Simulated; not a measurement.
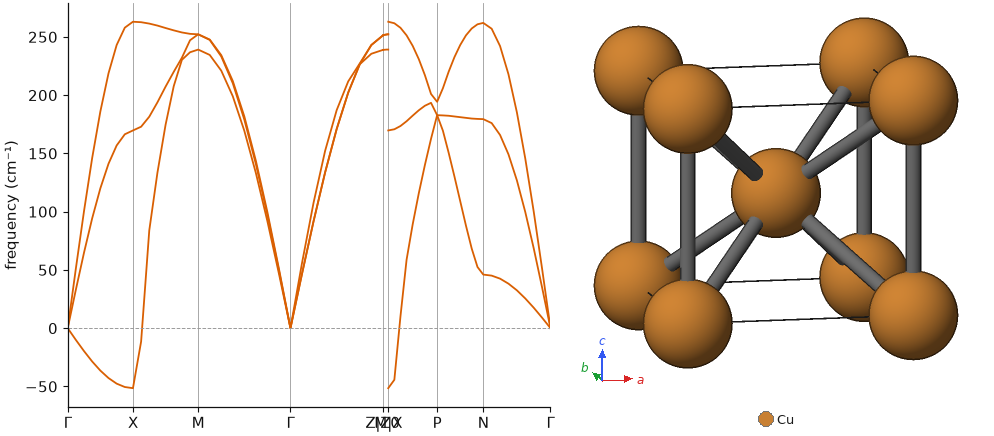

Plotted: phonon dispersion along Γ–X–M–Γ–Z|Z0–M|X–P–N–Γ for Cu, space group I4/mmm (No. 139). Imaginary frequencies are drawn as negative. The conventional cell is drawn beside the plot.

Starting cell:
```
CELL_PARAMETERS angstrom
-1.44414 1.44414 1.36265
1.44414 -1.44414 1.36265
1.44414 1.44414 -1.36265
ATOMIC_POSITIONS crystal
Cu 0.00000 0.00000 0.00000
```

How it was computed, with an electronic-structure code: harmonic phonon frequencies at points of high symmetry, interpolated from the force constants of a q mesh with the long-range term in polar insulators, imaginary frequencies are negative; plane waves with PAW datasets, Γ-centred k mesh. Level: PBEsol, no spin polarisation.

- wave cutoff: 420 eV
- k mesh: 24×24×24
- occupations: Fermi–Dirac
- smearing width: 0.15 eV
- pressure: 0 GPa
- phonon method: linear response
- q mesh: 2×2×2

This calculation gives: highest frequency on the path 263.0 cm⁻¹, lowest frequency at X 51.5i cm⁻¹ and lowest frequency on the path 51.5i cm⁻¹.

Now the cell is compressed by 2.0 % in volume, to 11.14 Å³/atom. What happens?

The highest frequency on the path rises from 263.0 to 275.3 cm⁻¹ (+4.7 %), the lowest frequency at X goes from 51.5i to 49.8i cm⁻¹ and the lowest frequency on the path goes from 51.5i to 49.8i cm⁻¹. The shift of the highest frequency on the path amounts to a Grüneisen parameter of 2.26. Both cells are dynamically unstable.

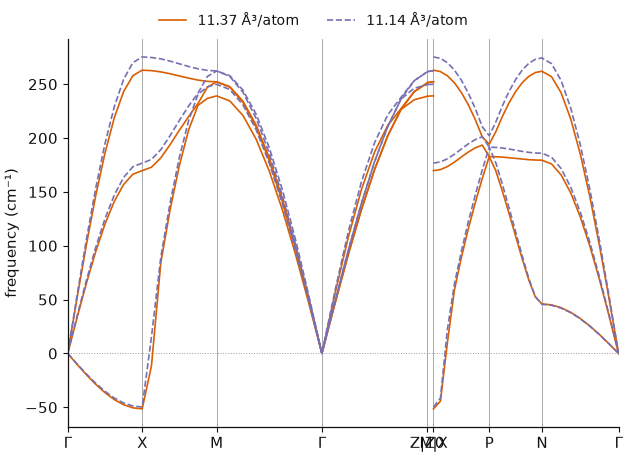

The two results together.

For both, limits of the calculation: levels loosely converged; metal sensitive to the k mesh; vibrations at or below zero; the branches are interpolated from a coarse 2×2×2 mesh of wave vectors.

Run times: of two timed runs behind this (PBEsol phonon), the shorter took 5 min of wall time and the longer 5.4 min, on one thread of Intel Xeon Platinum 8488C (Sapphire Rapids). Launch command: `dft run input.yaml --threads 1 --pin off --max-ram 3072MiB --backend cpu --events-out ev --progress --plain --runs-dir out`. The hosts were shared, and the program was a development build.
